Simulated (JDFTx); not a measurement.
**Energy of CsH along an even scaling of the cell**

System: CsH (Fm-3m, 2 atoms in the cell).
Method: Kohn-Sham DFT of a periodic cell, r2SCAN, SG15-PBE-1.2, no spin polarisation (JDFTx 1.7.0 (patched build)).

The 7 runs differ only in the geometry, by an even scaling of the cell at fixed fractional positions. The structure derives from an entry of the Crystallography Open Database.

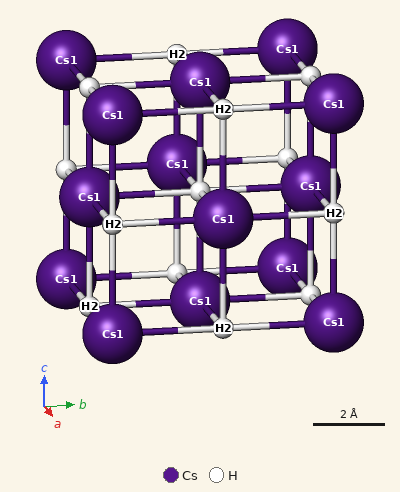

Figure 1. The structure of run 4 (ball-and-stick view of the cell 4 times as large as that of the calculation, set on its symmetry axes, seen slightly off an axis; atoms are numbered from 1 in the order of the input).

## Input of run 4
```
lattice \
    0.0000000000     6.0244468853     6.0244468853 \
    6.0244468853     0.0000000000     6.0244468853 \
    6.0244468853     6.0244468853     0.0000000000
coords-type Cartesian
ion Cs     0.0000000000     0.0000000000     0.0000000000 1
ion H      6.0244468853     6.0244468853     6.0244468853 1

ion-species pseudo/Cs.upf
ion-species pseudo/H.upf
elec-cutoff 40 320
elec-ex-corr mgga-x-r2scan mgga-c-r2scan
kpoint-folding 7 7 7
elec-smearing Fermi 0.0018374661
elec-n-bands 10
electronic-SCF nIterations 100 energyDiffThreshold 1e-09
electronic-minimize nIterations 30 energyDiffThreshold 1e-7
forces-output-coords Cartesian

dump-name run.$VAR
dump End Ecomponents EigStats BandEigs Kpoints Forces Stress ElecDensity KEdensity
```

Command:
```bash
jdftx -c 2 -i CsH.in -o CsH.out
```

Run 2 differs from it as follows:
```diff
-    0.0000000000     6.0244468853     6.0244468853 \
-    6.0244468853     0.0000000000     6.0244468853 \
-    6.0244468853     6.0244468853     0.0000000000
+    0.0000000000     5.9430254599     5.9430254599 \
+    5.9430254599     0.0000000000     5.9430254599 \
+    5.9430254599     5.9430254599     0.0000000000
-ion H      6.0244468853     6.0244468853     6.0244468853 1
+ion H      5.9430254599     5.9430254599     5.9430254599 1
```

## Results, with one run withheld

| run | volume per atom (Å³) | free energy per atom, from the lowest run given (meV) | pressure (GPa) | gap on the mesh (eV) |
| --- | --- | --- | --- | --- |
| 1 | 30.457 | 4.10 | 0.68 | 2.83 |
| 2 | 31.105 | ? | ? | ? |
| 3 | 31.753 | 0.46 | 0.20 | 2.87 |
| 4 | 32.401 | 0.00 | 0.00 | 2.89 |
| 5 | 33.049 | 0.33 | −0.19 | 2.91 |
| 6 | 33.697 | 1.39 | −0.36 | 2.93 |
| 7 | 34.345 | 3.10 | −0.51 | 2.94 |

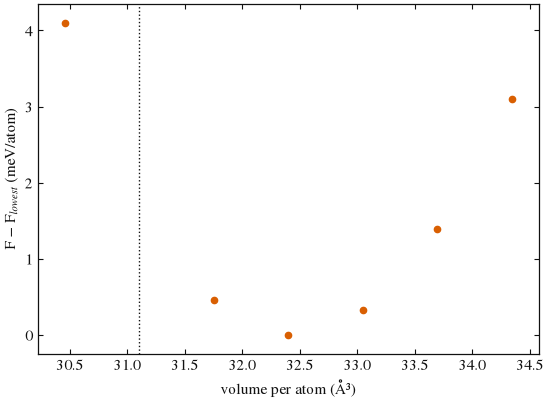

Figure 2. Free energy per atom of the runs given; the dotted line marks run 2.

Fit the runs given and predict run 2.

A cubic polynomial in V^(−2/3) (the Birch–Murnaghan form), fitted to the 6 runs given, misses them by under 0.01 meV per atom. With x = V^(−2/3) − 0.09804 Å⁻², it reads F = 0.013544 − 123.35 x + 2.3056e+05 x² − 2.0942e+05 x³ (meV per atom). At run 2 it gives 1.80 meV per atom, and the run itself gives 1.80. The slope of the fit gives a pressure −dF/dV of 0.45 GPa there, and the run prints 0.43 GPa. The fit has its minimum at 32.443 Å³ per atom, where V d²F/dV² gives 9.77 GPa: the bulk modulus at this level, since symmetry fixes the shape and the positions. The gap on the mesh goes, without turning, from 2.83 eV in run 1 to 2.94 eV in run 7; run 2 has 2.85 eV. These are gaps of this functional on this mesh, which can miss the band edges; they aren't the measured gap.

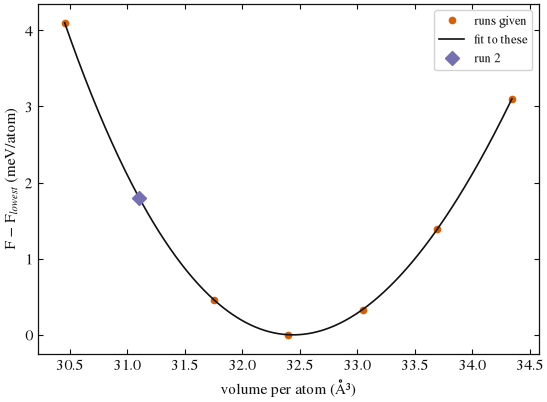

Figure 3. The fit and the withheld run.

## Some lines of the output (run 2)
```
[...]
unit cell volume = 419.81
     Etot =      -20.8065695058391000
        F =      -20.8065695058391036
	HOMO-LUMO gap: +0.104793
	Optical gap  : +0.104793 at state 3 ( [ +0.000000 +0.000000 +0.428571 ] spin 0 )
```

Notes: Points of doubt noted for this run: metagga forces on grid.

Time and hardware: 7 timed runs behind this (r2SCAN equation of state; inputs of 2 atoms) took 1.9 to 2.4 min of wall time each (median 2.2 min), on 2 threads of Arm Neoverse V1. The hosts were shared with other jobs.
